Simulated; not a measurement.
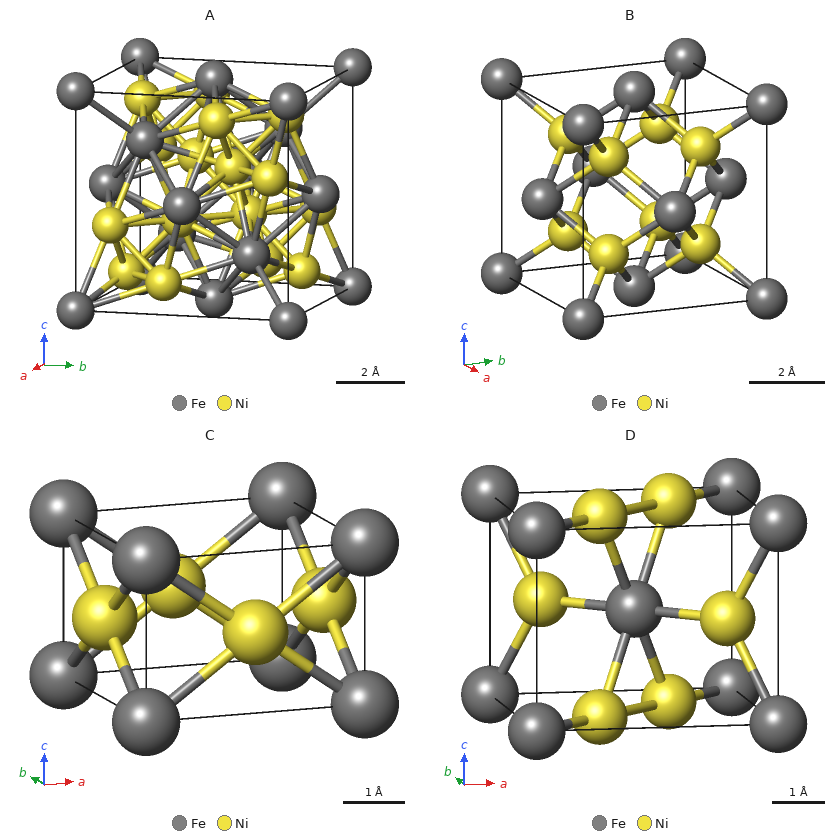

Four structures of FeNi$_{2}$, each relaxed to rest (conventional cells in solid outline, small ones repeated, each panel with its own scale). Method: DFT PBE, scalar-relativistic, plane waves, PAW, with collinear spins.

> Give the type and space group of each panel.

A: cubic Laves phase (C15, MgCu₂ type), Fd-3m; B: fluorite (CaF₂ type), Fm-3m; C: 3 atoms a cell on a primitive tetragonal lattice, P4/mmm; D: 6 atoms a cell on a primitive tetragonal lattice, P4_2/mnm.

> Rank them by energy, lowest first.

A, then B (+270 meV/atom), C (+333 meV/atom) and D (+877 meV/atom), energies at zero smearing.

> Collect the results in a table.

| panel | structure | E − E(lowest) (meV/atom) | volume (Å³/atom) | gap (eV) |
| --- | --- | --- | --- | --- |
| A | Fd-3m | 0 | 11.7 | metal |
| B | Fm-3m | 270 | 13.2 | metal |
| C | P4/mmm | 333 | 13.5 | metal |
| D | P4_2/mnm | 877 | 15.2 | metal |

Some of these may be structure types tried for this composition rather than known phases, and the most stable form need not be among them. Gaps are taken on the k-mesh, the band path or extra points of each run.

Run times: 4 timed runs behind this (inputs of 3 to 6 atoms) needed 45 s to 7.7 min of wall time each, on one thread of Arm Neoverse V2. Of these: PBE cell relaxation, 7.7 min. The hosts were shared, so the times are rough. The program was a development build.
